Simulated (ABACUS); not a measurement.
# Energy of ScS along an even scaling of the cell

System: ScS (Fm-3m, 2 atoms in the cell).
Method: Kohn-Sham DFT of a periodic cell, PBE, PseudoDojo NC SR 0.4.1 PBE standard, no spin polarisation (ABACUS 3.10.1).

The 7 runs differ only in the geometry, by an even scaling of the cell at fixed fractional positions. The structure derives from an entry of the Crystallography Open Database.

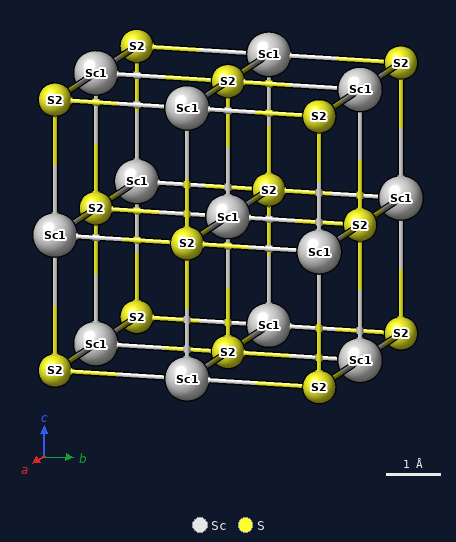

Figure 1. The structure of run 4 (ball-and-stick view of the cell 4 times as large as that of the calculation, set on its symmetry axes, seen slightly off an axis; atoms are numbered from 1 in the order of the input).

### The input of run 4
```
INPUT_PARAMETERS
suffix              ScS
calculation         scf
basis_type          pw
pseudo_dir          ./
symmetry            1
dft_functional      pbe
ecutwfc             79
pseudo_rcut         10
nspin               1
nbands              13
ks_solver           dav
smearing_method     fd
smearing_sigma      0.00367493
scf_thr             1e-08
scf_nmax            100
mixing_type         broyden
mixing_beta         0.7
cal_force           1
cal_stress          1
kpar                4
```

### File STRU of run 4
```
ATOMIC_SPECIES
Sc 44.9559 Sc.upf
S 32.0600 S.upf

LATTICE_CONSTANT
1.8897261246

LATTICE_VECTORS
0.0000000000 2.5830000000 2.5830000000
2.5830000000 0.0000000000 2.5830000000
2.5830000000 2.5830000000 0.0000000000

ATOMIC_POSITIONS
Direct

Sc
0.0
1
0.5000000000 0.5000000000 0.5000000000 1 1 1

S
0.0
1
0.0000000000 0.0000000000 0.0000000000 1 1 1
```

### File KPT of run 4
```
K_POINTS
0
Gamma
9 9 9 0 0 0
```

Command:
```bash
OMP_NUM_THREADS=1 mpirun -np 4 abacus > log
```

Run 6 differs from it as follows:
```diff
-0.0000000000 2.5830000000 2.5830000000
-2.5830000000 0.0000000000 2.5830000000
-2.5830000000 2.5830000000 0.0000000000
+0.0000000000 2.6169907401 2.6169907401
+2.6169907401 0.0000000000 2.6169907401
+2.6169907401 2.6169907401 0.0000000000
```

### Results, with one run withheld

```tsv
run	volume per atom (Å³)	free energy per atom, from the lowest run given (meV)	pressure (GPa)
1	16.199	48.30	10.97
2	16.544	27.87	8.06
3	16.889	13.39	5.43
4	17.233	4.27	3.06
5	17.578	0.00	0.92
6	17.923	?	?
7	18.267	4.14	−2.75
```

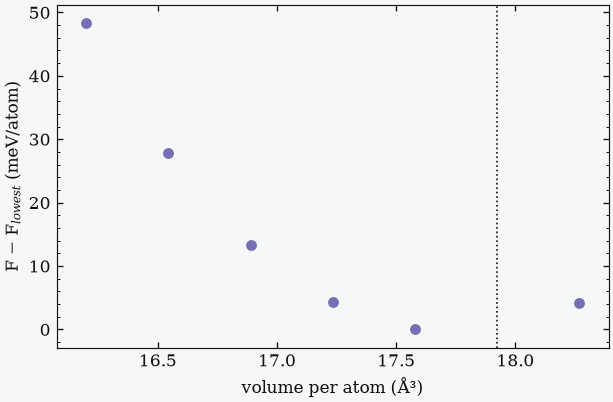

Figure 2. Free energy per atom of the runs given; the dotted line marks run 6.

Estimate the energy of run 6 from the others.

A cubic polynomial in V^(−2/3) (the Birch–Murnaghan form), fitted to the 6 runs given, misses them by at most 0.01 meV per atom. With x = V^(−2/3) − 0.15068 Å⁻², it reads F = 7.2791 + 4233.1 x + 5.7853e+05 x² + 3.0624e+05 x³ (meV per atom). At run 6 it gives 0.09 meV per atom, and the run itself gives 0.10. The slope of the fit gives a pressure −dF/dV of −1.00 GPa there, and the run prints −1.00 GPa. The fit has its minimum at 17.741 Å³ per atom, where V d²F/dV² gives 99.8 GPa: the bulk modulus at this level, since symmetry fixes the shape and the positions.

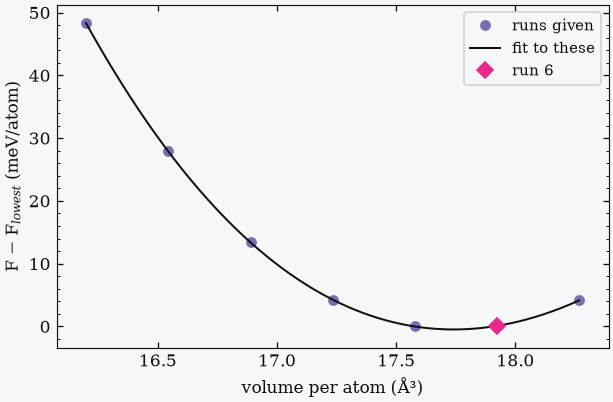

Figure 3. The fit and the withheld run.

### Some lines of the output (run 6)
```
[...]
                          Volume (Bohr^3) = 241.898
                             Volume (A^3) = 35.8456
 E_Fermi        0.8928864813         12.1483438123
 E_Fermi        0.8619051521         11.7268212037
 E_Fermi        0.8804334481         11.9789116035
 E_Fermi        0.8793826251         11.9646144230
 E_Fermi        0.8797469466         11.9695712718
 E_Fermi        0.8799182974         11.9719026196
 E_KS(sigma->0) -119.1396384113      -1620.9779400534
 E_Fermi        0.8798807939         11.9713923581
 final etot is -1620.9824358 eV
 EFERMI = 11.971392358 eV
 TOTAL-PRESSURE: -10.032089 KBAR
 !FINAL_ETOT_IS -1620.9824357663610499 eV
```

Notes: The cell holds an odd number of electrons but the run has no spin polarisation, so it comes out as a metal.

Cost: 7 timed runs behind this (PBE equation of state; inputs of 2 atoms) took 13 to 14 s of wall time each (median 14 s), on 4 MPI ranks of AMD EPYC 7R43 (Zen 3). The hosts were shared with other jobs, which can slow a run.
